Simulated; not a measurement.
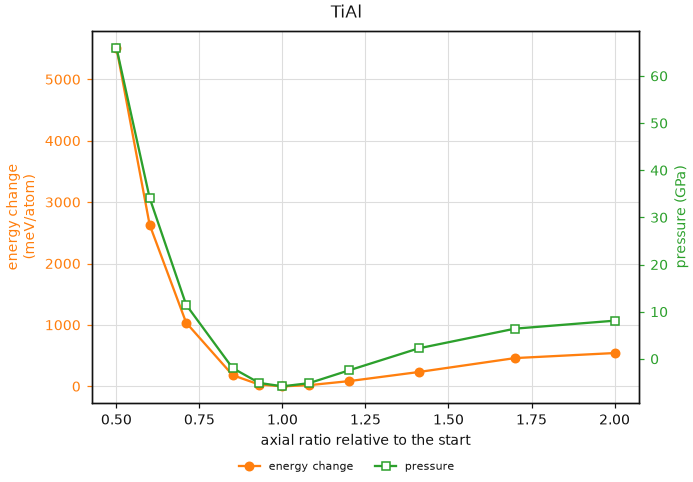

The picture above shows the energy change and pressure against relative axial ratio for TiAl, space group Pm-3m (No. 221).

The given structure:
```yaml
crystal:
  lattice:
    - [3.17906, 0.00000, 0.00000]
    - [0.00000, 3.17906, 0.00000]
    - [0.00000, 0.00000, 3.17906]
  atoms:
    - { symbol: Ti, position: [0.00000, 0.00000, 0.00000] }
    - { symbol: Al, position: [0.50000, 0.50000, 0.50000] }
```

Method: deformation of a crystal at fixed volume, lengths along the axis scaled against those across it, fractional coordinates fixed, by plane-wave density functional theory with PAW datasets, free energies less that of the undisturbed cell, pressure positive in compression; scalar-relativistic. Level: LDA, no spin polarisation.

| setting | value |
| --- | --- |
| wave cutoff | 420 eV |
| k mesh | 16×16×16 |
| occupations | Gaussian |
| smearing width | 0.15 eV |
| k shift | (0, 0, 0) (mesh steps) |
| start | as given |
| path | trigonal |
| axis direction | (0.5774, 0.5774, 0.5774) (Cartesian unit vector) |

Question: Where is the energy change lowest, and are there other minima?

Answer: The lowest computed point is at relative axial ratio 1.00 (0 meV/atom), in a single well.

Question: Read off the course of the pressure.

Answer: It goes from 66.0 GPa at relative axial ratio 0.50 to 8.1 GPa at 2.00, not monotonically, with a low of −5.8 GPa at 1.00, and changes sign near 0.83 and 1.31.

Limits of the calculation: atoms far too close at some points of the scan; reference crystal is not relaxed.

Timing: 11 of the runs behind this (LDA single point; inputs of 2 atoms) needed 4.1 to 13 s of wall time each (median 9.7 s), on one thread of Intel Xeon Platinum 8259CL (Skylake/Cascade Lake). Launch command: `dft run input.yaml --threads 1 --pin off --max-ram 2560MiB --backend cpu --events-out ev --progress --plain --runs-dir out`. The hosts were shared, so the times are rough. The program was a development build.
